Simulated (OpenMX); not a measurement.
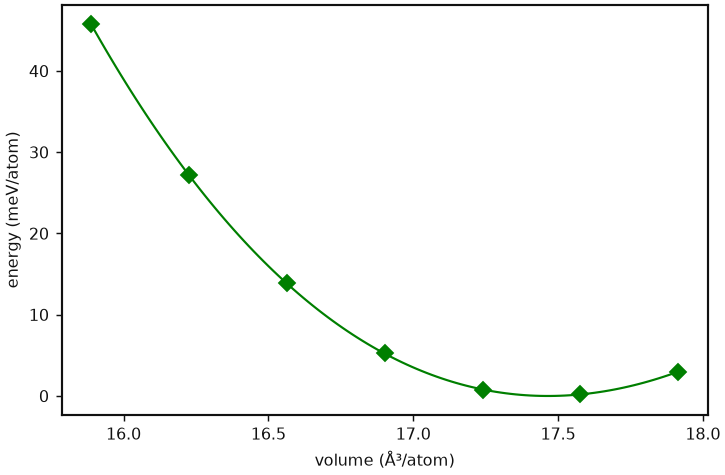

Plotted: energy against volume.

Method: DFT in numerical atomic orbitals with pseudopotentials, no spin polarisation; energies at scaled volumes of the given cell, shape and fractions fixed, counted from the fit's minimum, third-order Birch-Murnaghan fit (OpenMX 3.8.5). Level: PBE.

Question: For which of these solids was it computed?
A. AlN, F-43m (No. 216)
B. SrO, Fm-3m (No. 225)
C. Zr, P6_3/mmc (No. 194)

Answer: B, SrO: energy from 0.20 meV/atom to 45.77 meV/atom, V0 17.46 Å³/atom, B0 86.6 GPa. The others give: AlN, energy from 0.00 meV/atom to 45.85 meV/atom, V0 10.63 Å³/atom, B0 195 GPa; Zr, energy from 0.28 meV/atom to 42.81 meV/atom, V0 23.6 Å³/atom, B0 98.7 GPa.

For Zr, limits of the calculation: the atomic fractions, and in a volume scan the shape, are frozen while scaling, which makes layered, chain and framework solids too stiff.

Run times: 21 of the runs behind this (PBE single point; inputs of 2 atoms) took 42 s to 2.4 min of wall time each (median 59 s), on one thread of Arm Neoverse V2. Launch command of the longest: `openmx SrO.dat -nt 1 > SrO.std`. The hosts were shared with other jobs, which can slow a run.
